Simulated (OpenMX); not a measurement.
## Rb: 7 runs along one coordinate

System: Rb (I4/mmm, 1 atom in the cell).
Method: Kohn-Sham DFT of a periodic cell, PBE, OpenMX 2013 PBE set, no spin polarisation (OpenMX 3.8.5).

The 7 runs differ only in the geometry, by an even scaling of the cell at fixed fractional positions. The structure derives from a Materials Project entry.

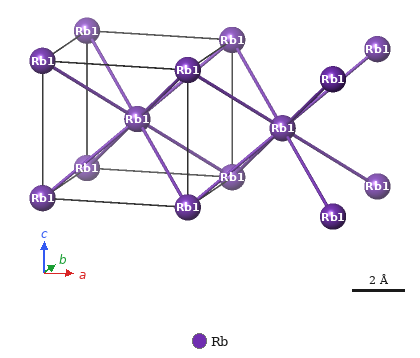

Figure 1. The structure of run 4 (ball-and-stick view of the cell 2 times as large as that of the calculation, set on its symmetry axes, repeated 2 × 1 × 1, seen slightly off an axis; atoms are numbered from 1 in the order of the input).

**Input of run 4**
```
System.CurrrentDirectory             ./
System.Name                          Rb
DATA.PATH                            ./DFT_DATA13
level.of.stdout                      1
level.of.fileout                     1
Species.Number                       1
<Definition.of.Atomic.Species
  Rb  Rb11.0-s3p2d2          Rb_PBE13
Definition.of.Atomic.Species>

Atoms.Number                         1
Atoms.SpeciesAndCoordinates.Unit     FRAC
<Atoms.SpeciesAndCoordinates
    1  Rb    0.0000000000    0.0000000000    0.0000000000   4.500  4.500
Atoms.SpeciesAndCoordinates>

Atoms.UnitVectors.Unit               Ang
<Atoms.UnitVectors
    -2.9545118615    2.9545118615    2.7308451955
     2.9545118615   -2.9545118615    2.7308451955
     2.9545118615    2.9545118615   -2.7308451955
Atoms.UnitVectors>

scf.XcType                           GGA-PBE
scf.SpinPolarization                 off
scf.ElectronicTemperature            580.226
scf.energycutoff                     260.0
scf.maxIter                          100
scf.EigenvalueSolver                 band
scf.Kgrid                            7 7 7
scf.Mixing.Type                      rmm-diisk
scf.Init.Mixing.Weight               0.05
scf.Min.Mixing.Weight                0.001
scf.Max.Mixing.Weight                0.3
scf.Mixing.History                   25
scf.Mixing.StartPulay                8
scf.criterion                        1.0e-8
scf.stress.tensor                    on
MD.Type                              nomd
```

Command:
```bash
openmx Rb.dat -nt 1 > Rb.std
```

Lattice vectors (Å) and fractional positions of run 4:
```
  -2.954512    2.954512    2.730845
   2.954512   -2.954512    2.730845
   2.954512    2.954512   -2.730845
Rb  0.000000  0.000000  0.000000
```

Run 2 has the same physical settings and fractional positions; its lattice vectors (Å) are:
```
  -2.914581    2.914581    2.693937
   2.914581   -2.914581    2.693937
   2.914581    2.914581   -2.693937
```

**Results, with one run withheld**

```csv
run,volume per atom (Å³),"free energy per atom, from the lowest run given (meV)"
1,89.631,0.78
2,91.538,?
3,93.445,0.00
4,95.352,0.59
5,97.259,1.78
6,99.166,3.54
7,101.073,5.81
```

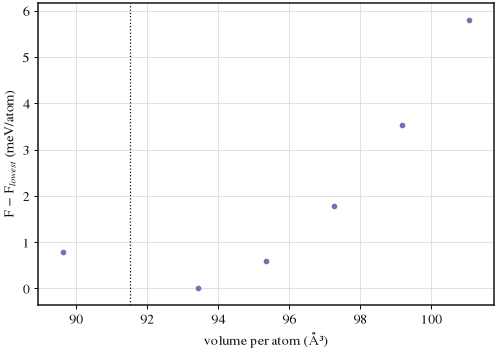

Figure 2. Free energy per atom of the runs given; the dotted line marks run 2.

Fit the runs given and predict run 2.

A cubic polynomial in V^(−2/3) (the Birch–Murnaghan form), fitted to the 6 runs given, misses them by under 0.01 meV per atom. With x = V^(−2/3) − 0.04774 Å⁻², it reads F = 0.85643 − 1674.5 x + 7.7802e+05 x² − 1.3379e+07 x³ (meV per atom). At run 2 it gives 0.05 meV per atom, and the run itself gives 0.06. The fit has its minimum at 92.626 Å³ per atom, where V d²F/dV² gives 2.69 GPa. Cell shape and fractional positions are held, so this is the stiffness under even scaling; the relaxed bulk modulus wasn't computed.

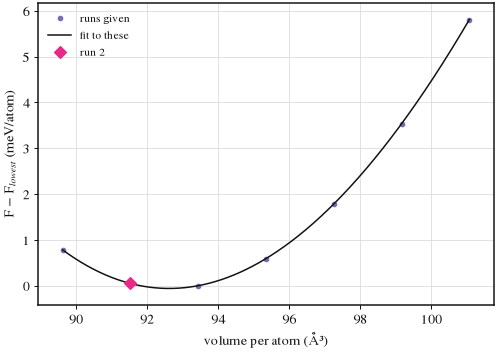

Figure 3. The fit and the withheld run.

**Some lines of the output (run 2)**
```
[...]
  Cell_Volume =    617.726580531654 (Bohr^3)
        Total energy (Hartree) at MD = 1
   kloop=0
   kloop=1
   kloop=171
```

Notes: With a small basis of atomic orbitals these values can differ much from converged plane-wave results.

Timing: 7 timed runs behind this (PBE single point) took 33 to 41 s of wall time each (median 36 s), on one thread of Intel Xeon 6975P-C (Granite Rapids). The hosts were shared with other jobs.
